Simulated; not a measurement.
# CaAgP: a relaxation, part 2 of 3

Aim: relax the cell and atoms of CaAgP.

DFT PBEsol, scalar-relativistic, plane waves, PAW. The steps go on from the part before.

## (3) Full relaxation

input.yaml

```yaml
crystal:
  lattice:
    - [7.0450004461, 0.0, 0.0]
    - [-3.5225002231, 6.101149356, 0.0]
    - [0.0, 0.0, 4.174]
  atoms:
    - { symbol: Ca, position: [0.58715, 0.0, 0.5] }
    - { symbol: Ca, position: [0.41285, 0.41285, 0.5] }
    - { symbol: Ca, position: [0.0, 0.58715, 0.5] }
    - { symbol: Ag, position: [0.25055, 0.0, 0.0] }
    - { symbol: Ag, position: [0.74945, 0.74945, 0.0] }
    - { symbol: Ag, position: [0.0, 0.25055, 0.0] }
    - { symbol: P, position: [0.3333333333, 0.6666666667, 0.0] }
    - { symbol: P, position: [0.6666666667, 0.3333333333, 0.0] }
    - { symbol: P, position: [0.0, 0.0, 0.5] }
basis:
  ecutwfc: 420
kpoints:
  mp_grid: { grid: [6, 6, 8] }
hamiltonian:
  xc: pbesol
scf:
  occupations: { method: gaussian, width: 0.02 }
output:
  forces: true
  stress: true
  eigenvalues: true
relax:
  adjacent_minimum: "off"
  f_tol: 0.005
  max_steps: 80
  cell: { stress_tol: 0.05 }
```

The run is started by

```
$ dft run input.yaml --threads 2 --pin off --max-ram 5120MiB --backend cpu --events-out ev --progress --plain --runs-dir out
```

What it wrote:

```text
Warning: RAYON_NUM_THREADS=2 ignored (pool sized by the plan → 2); use --threads N
Engine: dft, x86_64-unknown-linux-gnu
Pseudopotentials: kind: paw
Pseudopotential: Ca, paw, valence charge 10, recommended cutoff 420 eV (normal), Ca.paw
Pseudopotential: Ag, paw, valence charge 19, recommended cutoff 420 eV (normal), Ag.paw
Pseudopotential: P, paw, valence charge 5, recommended cutoff 420 eV (normal), P.paw
Functional definition: PBEsol
  exchange = pbesol_x
  correlation = pbesol_c
Crystal: 9 atoms, lattice volume = 179.409 Å³
Basis set: ecut = 420 eV, 3511 PW (Γ), exchange–correlation on 96×96×60 points (8 copies of the dense FFT grid, shifted against one another)
Bands: 62, of which v1, the nominal top of the filled ones, is band 51 counted from 1 (50 counted from 0)
Symmetry: 12 space group operations
Space group: P-62m (ITA 189), of the structure as read, at distance tolerance 5.6e-5 Å
k-points: 35 of 288 (time reversal used)
Non-local potential: Ca, projectors of the file, l = 0: 3, l = 1: 2, l = 2: 2
Non-local potential: Ag, projectors of the file, l = 0: 3, l = 1: 2, l = 2: 2, l = 3: 1
Non-local potential: P, projectors of the file, l = 0: 2, l = 1: 2, l = 2: 2
PAW form: soft (Blöchl's): semilocal exchange-correlation on the pseudo side does not see the compensation charge
PAW frozen core: Ca, regenerated for the run's functional, and the local potential with it (the file was generated under x = pbe(κ = 0.804, μ = 0.2195149727645171), c = pbe(β = 0.06672455060314922))
PAW frozen core: Ag, regenerated for the run's functional, and the local potential with it (the file was generated under x = pbe(κ = 0.804, μ = 0.2195149727645171), c = pbe(β = 0.06672455060314922))
PAW frozen core: P, regenerated for the run's functional, and the local potential with it (the file was generated under x = pbe(κ = 0.804, μ = 0.2195149727645171), c = pbe(β = 0.06672455060314922))
PAW one-centre angular grid: Ca, 110 points (default); XC on 64 Gauss nodes
PAW one-centre angular grid: Ag, 590 points (default); XC on 64 Gauss nodes
PAW one-centre angular grid: P, 110 points (default); XC on 64 Gauss nodes
Initial density: superposition of atomic densities (neutral atoms: chi_scale 0, normalization atom), corrected by the library's trained network
Initial wavefunctions: pseudopotential atomic-orbital guess
Functional: x = pbesol(κ = 0.804, μ = 0.12345679012345678), c = pbesol(β = 0.046)
SCF iter   1: F=—  HF=-30175.348954 eV  |F-HF|=—  |Δ(HF+E_count)|=         —  Δρ=6.05e-3  dr2=7.81e-2  ethr=1.77e-3  ⟨swp⟩=10.9  Hψ=10785  notcnv=0  defer=9
preconditioner: auto → Resta (q_TF=auto, 2.483 Å⁻¹)  ε∞=5.1  [insulator: Δε(μ)=0.280 eV  Ē_g=11.623 eV  σ=0.020 eV  W_gap=1.00  n_scr=44 (ndim 8)  ℏωp=23.5 eV  f_vac=0.000  D(μ)=0.00/eV (n_scr^D=0)  ε∞_Penn≈5.1]
SCF iter   2: F=—  HF=-30175.327125 eV  |F-HF|=—  |Δ(HF+E_count)|=   2.18e-2  Δρ=2.20e-3  dr2=1.25e-2  ethr=7.66e-5  ⟨swp⟩=2.8  Hψ=3697  notcnv=0  defer=156
SCF iter   3: F=—  HF=-30175.324034 eV  |F-HF|=—  |Δ(HF+E_count)|=   3.09e-3  Δρ=7.59e-4  dr2=1.12e-3  ethr=1.22e-5  ⟨swp⟩=2.0  Hψ=3179  notcnv=0  defer=156
SCF iter   4: F=—  HF=-30175.323839 eV  |F-HF|=—  |Δ(HF+E_count)|=   1.95e-4  Δρ=2.56e-4  dr2=9.49e-5  ethr=1.10e-6  ⟨swp⟩=2.0  Hψ=2852  notcnv=0  defer=156
SCF iter   5: F=—  HF=-30175.323877 eV  |F-HF|=—  |Δ(HF+E_count)|=   3.76e-5  Δρ=4.67e-5  dr2=6.49e-6  ethr=9.31e-8  ⟨swp⟩=2.0  Hψ=2951  notcnv=0  defer=156
SCF iter   6: F=—  HF=-30175.323877 eV  |F-HF|=—  |Δ(HF+E_count)|=   4.58e-8  Δρ=1.77e-5  dr2=8.31e-7  ethr=6.37e-9  ⟨swp⟩=2.0  Hψ=2962  notcnv=0  defer=156
SCF iter   7: F=-30175.323876 eV  HF=-30175.323877 eV  |F-HF|=2.13e-8  |Δ(HF+E_count)|=   1.67e-7  Δρ=3.34e-6  dr2=3.87e-8  ethr=9.80e-11  ⟨swp⟩=10.9  Hψ=11355  notcnv=0
SCF 1 converged in 7 iterations: F = -30175.323876 eV  dr2 = 3.87e-8
relax step   1: F+E_penalty+E_count = -30175.32387650 eV  Δ(F+E_penalty+E_count) = +0.000e0 eV  max|allowed force component| = 3.956e-2 eV/Å  Δτ_max = 0.0000 Å  P = -2.962 GPa  Ω = 179.409 Å³  (7 SCF iters, dr2 threshold 1.00e-7 eV, accepted)
Crystal: 9 atoms, lattice volume = 168.708 Å³
Basis set: ecut = 420 eV, 3253 PW (Γ), exchange–correlation on 96×96×60 points (8 copies of the dense FFT grid, shifted against one another)
Initial density: handed on by an earlier stage of this run
Initial wavefunctions: those handed on with the density
iter 1 solved again at ethr=3.30e-4 eV; its pass at ethr=3.10e-3 eV (dr2=3.37e-1 eV) is discarded
SCF iter   1: F=—  HF=-30175.467442 eV  |F-HF|=—  |Δ(HF+E_count)|=         —  Δρ=9.68e-3  dr2=3.44e-1  ethr=3.30e-4  ⟨swp⟩=2.8  Hψ=10149  notcnv=0
preconditioner: auto → Resta (q_TF=auto, 2.509 Å⁻¹)  ε∞=5.3  [insulator: Δε(μ)=0.342 eV  Ē_g=11.738 eV  σ=0.020 eV  W_gap=1.00  n_scr=44 (ndim 8)  ℏωp=24.3 eV  f_vac=0.000  D(μ)=0.00/eV (n_scr^D=0)  ε∞_Penn≈5.3]
SCF iter   2: F=—  HF=-30175.389344 eV  |F-HF|=—  |Δ(HF+E_count)|=   7.81e-2  Δρ=3.57e-3  dr2=2.38e-2  ethr=3.30e-4  ⟨swp⟩=3.2  Hψ=3684  notcnv=0
SCF iter   3: F=—  HF=-30175.382496 eV  |F-HF|=—  |Δ(HF+E_count)|=   6.85e-3  Δρ=1.48e-3  dr2=7.13e-3  ethr=2.34e-5  ⟨swp⟩=2.8  Hψ=4044  notcnv=0  defer=148
SCF iter   4: F=—  HF=-30175.380032 eV  |F-HF|=—  |Δ(HF+E_count)|=   2.46e-3  Δρ=3.02e-4  dr2=1.64e-4  ethr=6.99e-6  ⟨swp⟩=2.1  Hψ=3210  notcnv=0  defer=148
SCF iter   5: F=—  HF=-30175.379981 eV  |F-HF|=—  |Δ(HF+E_count)|=   5.16e-5  Δρ=7.44e-5  dr2=9.34e-6  ethr=1.61e-7  ⟨swp⟩=2.0  Hψ=2943  notcnv=0  defer=148
SCF iter   6: F=-30175.379980 eV  HF=-30175.379980 eV  |F-HF|=4.42e-7  |Δ(HF+E_count)|=   4.14e-7  Δρ=1.98e-5  dr2=8.62e-7  ethr=8.82e-10  ⟨swp⟩=12.7  Hψ=11216  notcnv=0
SCF 2 converged in 6 iterations: F = -30175.379980 eV  dr2 = 8.62e-7
relax step   2: F+E_penalty+E_count = -30175.37997987 eV  Δ(F+E_penalty+E_count) = -5.610e-2 eV  max|allowed force component| = 1.217e-1 eV/Å  Δτ_max = 0.0113 Å  P = +1.641 GPa  Ω = 168.708 Å³  energy of the carried Pulay correction = +1.550e-3 eV  (6 SCF iters, dr2 threshold 9.00e-7 eV, accepted)
Crystal: 9 atoms, lattice volume = 172.324 Å³
Basis set: ecut = 420 eV, 3379 PW (Γ), exchange–correlation on 96×96×60 points (8 copies of the dense FFT grid, shifted against one another)
iter 1 solved again at ethr=4.29e-5 eV; its pass at ethr=3.10e-3 eV (dr2=4.37e-2 eV) is discarded
SCF iter   1: F=—  HF=-30175.410461 eV  |F-HF|=—  |Δ(HF+E_count)|=         —  Δρ=3.36e-3  dr2=4.51e-2  ethr=4.29e-5  ⟨swp⟩=3.9  Hψ=9509  notcnv=0
preconditioner: auto → Resta (q_TF=auto, 2.500 Å⁻¹)  ε∞=5.1  [insulator: Δε(μ)=0.298 eV  Ē_g=11.849 eV  σ=0.020 eV  W_gap=1.00  n_scr=44 (ndim 8)  ℏωp=24.0 eV  f_vac=0.000  D(μ)=0.00/eV (n_scr^D=0)  ε∞_Penn≈5.1]
SCF iter   2: F=—  HF=-30175.399957 eV  |F-HF|=—  |Δ(HF+E_count)|=   1.05e-2  Δρ=1.26e-3  dr2=3.64e-3  ethr=4.29e-5  ⟨swp⟩=3.3  Hψ=3601  notcnv=0
SCF iter   3: F=—  HF=-30175.398905 eV  |F-HF|=—  |Δ(HF+E_count)|=   1.05e-3  Δρ=5.05e-4  dr2=9.17e-4  ethr=3.57e-6  ⟨swp⟩=2.1  Hψ=3055  notcnv=0
SCF iter   4: F=—  HF=-30175.398612 eV  |F-HF|=—  |Δ(HF+E_count)|=   2.92e-4  Δρ=1.39e-4  dr2=3.29e-5  ethr=8.99e-7  ⟨swp⟩=2.0  Hψ=3195  notcnv=0
SCF iter   5: F=—  HF=-30175.398606 eV  |F-HF|=—  |Δ(HF+E_count)|=   5.88e-6  Δρ=2.95e-5  dr2=1.66e-6  ethr=3.22e-8  ⟨swp⟩=2.0  Hψ=3042  notcnv=0
SCF iter   6: F=-30175.398606 eV  HF=-30175.398606 eV  |F-HF|=7.68e-8  |Δ(HF+E_count)|=   1.40e-7  Δρ=8.30e-6  dr2=1.77e-7  ethr=8.82e-10  ⟨swp⟩=9.4  Hψ=10279  notcnv=0
SCF 3 converged in 6 iterations: F = -30175.398606 eV  dr2 = 1.77e-7
relax step   3: F+E_penalty+E_count = -30175.39860620 eV  Δ(F+E_penalty+E_count) = -1.863e-2 eV  max|allowed force component| = 2.910e-2 eV/Å  Δτ_max = 0.0123 Å  P = -0.115 GPa  Ω = 172.324 Å³  energy of the carried Pulay correction = +1.016e-3 eV  (6 SCF iters, dr2 threshold 9.00e-7 eV, accepted)
[... 11 lines left out ...]
relax step   4: F+E_penalty+E_count = -30175.39889573 eV  Δ(F+E_penalty+E_count) = -2.895e-4 eV  max|allowed force component| = 2.706e-2 eV/Å  Δτ_max = 0.0095 Å  P = +0.006 GPa  Ω = 172.086 Å³  energy of the carried Pulay correction = +1.051e-3 eV  (6 SCF iters, dr2 threshold 8.92e-8 eV, accepted)
[... 10 lines left out ...]
relax step   5: F+E_penalty+E_count = -30175.39916957 eV  Δ(F+E_penalty+E_count) = -2.738e-4 eV  max|allowed force component| = 1.206e-3 eV/Å  Δτ_max = 0.0066 Å  P = -0.004 GPa  Ω = 172.075 Å³  energy of the carried Pulay correction = +1.052e-3 eV  (6 SCF iters, dr2 threshold 4.58e-8 eV, accepted)
Initial wavefunctions: pseudopotential atomic-orbital guess (no wavefunctions were taken with the density)
iter 1 solved again at ethr=1.11e-6 eV; its pass at ethr=3.10e-3 eV (dr2=1.13e-3 eV) is discarded
SCF iter   1: F=—  HF=-30175.398157 eV  |F-HF|=—  |Δ(HF+E_count)|=         —  Δρ=6.04e-5  dr2=1.04e-6  ethr=1.11e-6  ⟨swp⟩=4.1  Hψ=16155  notcnv=0
eigensolver tolerance schedule: the retry pair's looser diagonalisation over-reported the residual by 1085.85 of it (diagonalisation noise at 0.63 of the residual, at the tolerance the schedule requests for it); recorded, not acted on — ethr = c·dr2/N_el stays at c = 1.0e-1
preconditioner: auto → Resta (q_TF=auto, 2.501 Å⁻¹)  ε∞=5.1  [insulator: Δε(μ)=0.307 eV  Ē_g=11.805 eV  σ=0.020 eV  W_gap=1.00  n_scr=44 (ndim 8)  ℏωp=24.0 eV  f_vac=0.000  D(μ)=0.00/eV (n_scr^D=0)  ε∞_Penn≈5.1]
SCF iter   2: F=—  HF=-30175.398161 eV  |F-HF|=—  |Δ(HF+E_count)|=   3.34e-6  Δρ=2.93e-5  dr2=3.23e-7  ethr=1.02e-9  ⟨swp⟩=2.8  Hψ=4071  notcnv=0
SCF iter   3: F=—  HF=-30175.398161 eV  |F-HF|=—  |Δ(HF+E_count)|=   1.85e-7  Δρ=1.04e-5  dr2=2.83e-8  ethr=3.16e-10  ⟨swp⟩=2.0  Hψ=2750  notcnv=0
SCF iter   4: F=—  HF=-30175.398161 eV  |F-HF|=—  |Δ(HF+E_count)|=   2.81e-8  Δρ=7.12e-7  dr2=5.48e-10  ethr=2.77e-11  ⟨swp⟩=2.0  Hψ=3903  notcnv=0
SCF iter   5: F=-30175.398161 eV  HF=-30175.398161 eV  |F-HF|=7.28e-12  |Δ(HF+E_count)|=  2.76e-10  Δρ=1.13e-7  dr2=2.25e-11  ethr=1.00e-12  ⟨swp⟩=7.1  Hψ=8842  notcnv=0
SCF 6 converged in 5 iterations: F = -30175.398161 eV  dr2 = 2.25e-11
relax step   6: F+E_penalty+E_count = -30175.39816099 eV  Δ(F+E_penalty+E_count) = +1.009e-3 eV  max|allowed force component| = 1.247e-3 eV/Å  Δτ_max = 0.0000 Å  P = -0.005 GPa  Ω = 172.075 Å³  stress off target by 2.69e-2 GPa  SCF on the basis re-selected at this cell (its energy is not comparable with the rows above)  (5 SCF iters)
basis re-selected at this cell: Δ(F+E_penalty+E_count) = +1.009e-3 eV, ΔP = -0.001 GPa vs the last step (what re-selecting the basis moved, of the pressure what is left beyond the Pulay correction that the steps carried, after the strain that the cell walked since its last selection, with what the two solves' SCF thresholds leave and, on support functions, any second-order correction that the steps lacked; it is no measure of the basis error at this ecutwfc). This SCF's stress stands 2.69e-2 GPa from its target on what of the cell is left free (relax.cell.stress_tol is 5.00e-2 GPa) and its largest allowed force component is 1.25e-3 eV/Å (relax.f_tol is 5.00e-3 eV/Å): within both
SCF converged after 5 iterations
Free energy (F): -30175.398161 eV
Harris-Foulkes:  -30175.398161 eV  (|F-HF|=7.28e-12)
Internal energy: -30175.398161 eV  (E = F + TS)
E sigma→0 (E₀):  -30175.398161 eV
Fermi energy:    11.953899 eV
--- Per-component energies (eV) ---
  E_band       = -1253.455025
  E_kinetic    = 2632.249509
  E_local      = -11383.014233  (includes V_loc(G=0)·N_el)
  E_nonlocal   = 541.921934
  E_hartree    = 4903.558091
  E_xc         = -1146.478832
  E_vxc        = -1402.817092  (∫ρ·V_xc dr)
  E_paw        = -15675.261945  (= ΣΔE_a)
  E_vpaw       = -1448.911995  (= ΣTr[D̂ρ^β])
  E_aug_tail   = 0.000859  (compensation charges beyond the density's cutoff)
  E_ewald      = -10049.836432
  E_core_change = 1.462888  (= ΣΔE_core)
  E_smearing   = -0.000000  (= −TS)
  E_closure    = -0.000000  (closes the sum)
  Σ components = -30175.398161   (vs F -30175.398161, Δ=0.00e0)
--- Forces (eV/Å), atoms counted from 1 ---
  atom   1  Ca     0.00124693     0.00000000     0.00000000
  atom   2  Ca    -0.00062346    -0.00107987     0.00000000
  atom   3  Ca    -0.00062346     0.00107987     0.00000000
  atom   4  Ag    -0.00075201    -0.00000000     0.00000000
  atom   5  Ag     0.00037601     0.00065126     0.00000000
  atom   6  Ag     0.00037601    -0.00065126     0.00000000
  atom   7  P      0.00000000    -0.00000000     0.00000000
  atom   8  P      0.00000000     0.00000000     0.00000000
  atom   9  P      0.00000000    -0.00000000     0.00000000
  max |Σ_I F_I| component: 2.89e-16 eV/Å
--- Stress (GPa, compression-positive) ---
        0.005504       0.000000       0.000000
        0.000000       0.005504       0.000000
        0.000000       0.000000      -0.026932
  P = ⅓ Tr σ = -0.0053 GPa (-0.053 kbar)
--- Band table (eV; the first three rows and the last of 35) ---
  k-point 0: bands = ["-80.6288", "-80.6266", "-80.6266", "-44.1512", "-44.1353", "-44.1350", "-44.1350", "-44.1318", "-44.1318", "-44.1173", "-44.1151", "-44.1151", "-28.6939", "-28.6712", "-28.6712", "-9.9953", "-9.9269", "-9.9269", "-9.8397", "-9.8280", "-9.7907", "-9.7907", "-9.7494", "-9.7494", "0.5146", "1.4204", "1.8848", "5.6496", "5.9302", "5.9302", "6.1888", "6.3114", "6.3114", "6.6850", "6.6850", "6.7071", "6.7071", "6.8138", "7.0305", "7.0305", "7.0602", "7.5031", "7.5031", "8.0469", "8.5224", "8.5224", "9.9678", "10.2285", "11.3652", "11.3652", "11.6000", "12.1060", "12.7718", "13.5693", "13.5693", "13.7882", "13.7882", "14.8068", "15.3662", "15.4280", "15.4280", "16.0638"]
  k-point 1: bands = ["-80.6288", "-80.6266", "-80.6266", "-44.1512", "-44.1354", "-44.1350", "-44.1350", "-44.1319", "-44.1319", "-44.1173", "-44.1151", "-44.1151", "-28.6934", "-28.6709", "-28.6709", "-9.9922", "-9.9254", "-9.9254", "-9.8419", "-9.8380", "-9.7993", "-9.7993", "-9.7485", "-9.7485", "0.6059", "1.4527", "1.8696", "5.6297", "5.9576", "5.9576", "6.2097", "6.3476", "6.3476", "6.6244", "6.6244", "6.7680", "6.7680", "6.8087", "7.0219", "7.0219", "7.0745", "7.5252", "7.5252", "8.0484", "8.6436", "8.6436", "9.3775", "10.1097", "10.8711", "11.2024", "11.2024", "12.4279", "13.3626", "13.3626", "13.4073", "14.0420", "14.0420", "15.0392", "15.0392", "15.4584", "15.6184", "16.0927"]
  k-point 2: bands = ["-80.6288", "-80.6266", "-80.6266", "-44.1512", "-44.1356", "-44.1349", "-44.1349", "-44.1321", "-44.1321", "-44.1172", "-44.1151", "-44.1151", "-28.6922", "-28.6700", "-28.6700", "-9.9846", "-9.9219", "-9.9219", "-9.8719", "-9.8372", "-9.8199", "-9.8199", "-9.7465", "-9.7465", "0.8491", "1.5238", "1.8328", "5.5812", "6.0116", "6.0116", "6.2755", "6.3315", "6.3315", "6.6630", "6.6630", "6.7969", "6.8563", "6.8563", "7.0044", "7.0044", "7.1108", "7.6228", "7.6228", "8.0523", "8.3901", "8.9570", "8.9570", "9.8014", "9.8588", "10.6996", "10.6996", "13.1094", "13.2950", "13.2950", "14.0534", "14.0534", "14.2416", "14.6848", "14.6848", "16.1660", "16.4534", "16.4771"]
  k-point 34: bands = ["-80.6288", "-80.6266", "-80.6266", "-44.1511", "-44.1360", "-44.1349", "-44.1349", "-44.1325", "-44.1325", "-44.1172", "-44.1151", "-44.1151", "-28.6796", "-28.6796", "-28.6689", "-9.9194", "-9.9194", "-9.9008", "-9.8804", "-9.8804", "-9.8517", "-9.8113", "-9.8113", "-9.7705", "1.3480", "1.6884", "1.6884", "5.1624", "6.1417", "6.1417", "6.2174", "6.2174", "6.2885", "6.7432", "6.7840", "6.7840", "6.9380", "7.0229", "7.0229", "7.0887", "7.1893", "7.2631", "7.2631", "8.4055", "8.4055", "9.0384", "9.0384", "9.3272", "9.7246", "9.7246", "10.8305", "13.1966", "13.4613", "13.4613", "14.2685", "14.2685", "14.7676", "14.7676", "14.8372", "14.9997", "16.1288", "16.1288"]
--- Relaxed structure (5 steps of the walk, 5 accepted, 1 SCFs on fresh bases) ---
  F+E_penalty+E_count = -30175.39816099 eV   max|allowed force component| = 1.247e-3 eV/Å   (the final SCF, on the basis selected at the relaxed cell)
  cell:  # Å, volume = 172.0754 Å³
    - [6.922418562416764, 2.8365329436236017e-11, 0.0]
    - [-3.4612092812329474, 5.994990330667689, 0.0]
    - [0.0, 0.0, 4.146412009598358]
  atoms:
    - { symbol: Ca, position: [0.5872248903009251, 8.314208300380604e-20, 0.5] }
    - { symbol: Ca, position: [0.41277510969907505, 0.4127751096990751, 0.5] }
    - { symbol: Ca, position: [5.551115123125783e-17, 0.5872248903009248, 0.5] }
    - { symbol: Ag, position: [0.25143132388722916, 2.0104487059298173e-20, 0.0] }
    - { symbol: Ag, position: [0.7485686761127708, 0.7485686761127709, 0.0] }
    - { symbol: Ag, position: [2.7755575615628914e-17, 0.2514313238872292, 0.0] }
    - { symbol: P, position: [0.3333333333333333, 0.6666666666666666, 0.0] }
    - { symbol: P, position: [0.6666666666666667, 0.33333333333333326, 0.0] }
    - { symbol: P, position: [7.263103941352823e-20, 6.318385000565484e-20, 0.5] }
```

Wall time 70 s (2 threads of Intel Xeon 6975P-C (Granite Rapids), shared host); peak memory 0.65 GiB.

Step by step:

| step | E - E(step 1) (eV/cell) | largest force component (eV/Å) | pressure (GPa) | volume (Å³) |
| --- | --- | --- | --- | --- |
| 1 | 0.0000 | 0.0396 | -2.96 | 179.41 |
| 2 | -0.0561 | 0.1217 | 1.64 | 168.71 |
| 3 | -0.0747 | 0.0291 | -0.11 | 172.32 |
| 4 | -0.0750 | 0.0271 | 0.01 | 172.09 |
| 5 | -0.0753 | 0.0012 | 0.00 | 172.08 |
| 6 | -0.0743 | 0.0012 | -0.01 | 172.08 |

Step 1 is the start. Step 6 repeats the geometry before it on a plane-wave basis chosen anew for that cell, so its energy need not be comparable with the rows above.

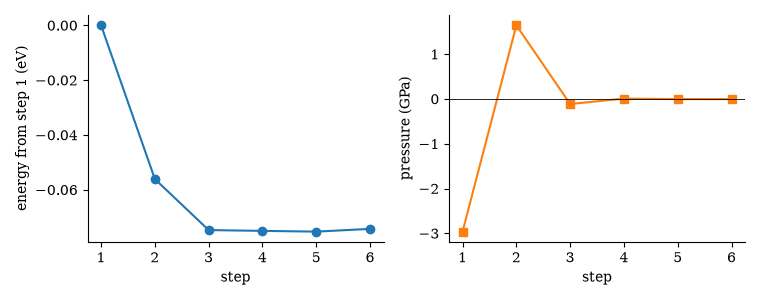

Energy and pressure along the relaxation.

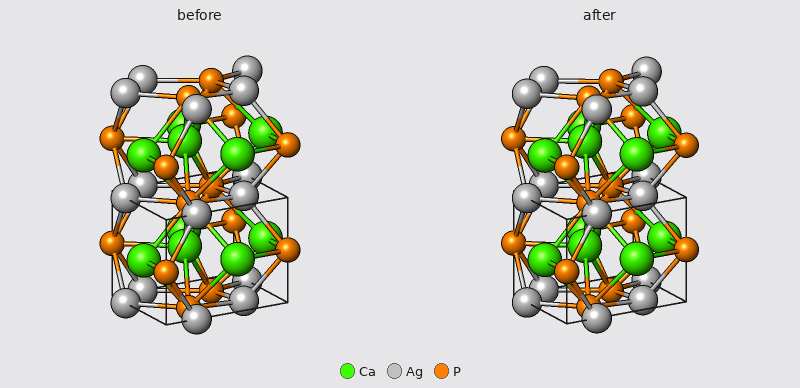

The structure before (left) and after (right) the relaxation, drawn at the same scale.

|  | before | after | change |
| --- | --- | --- | --- |
| a (Å) | 7.045 | 6.922 | -1.7 % |
| b (Å) | 7.045 | 6.922 | -1.7 % |
| c (Å) | 4.174 | 4.146 | -0.7 % |
| volume (Å³/atom) | 19.93 | 19.12 | -4.1 % |
| shortest distance (Å) | 2.688 | 2.637 | -1.9 % |
| space group (0.01 Å) | P-62m | P-62m | same |

Forces and stress were held to the start's 12 operations: a distortion of lower symmetry was not tested.

(Part 2 of 3 ends here.)
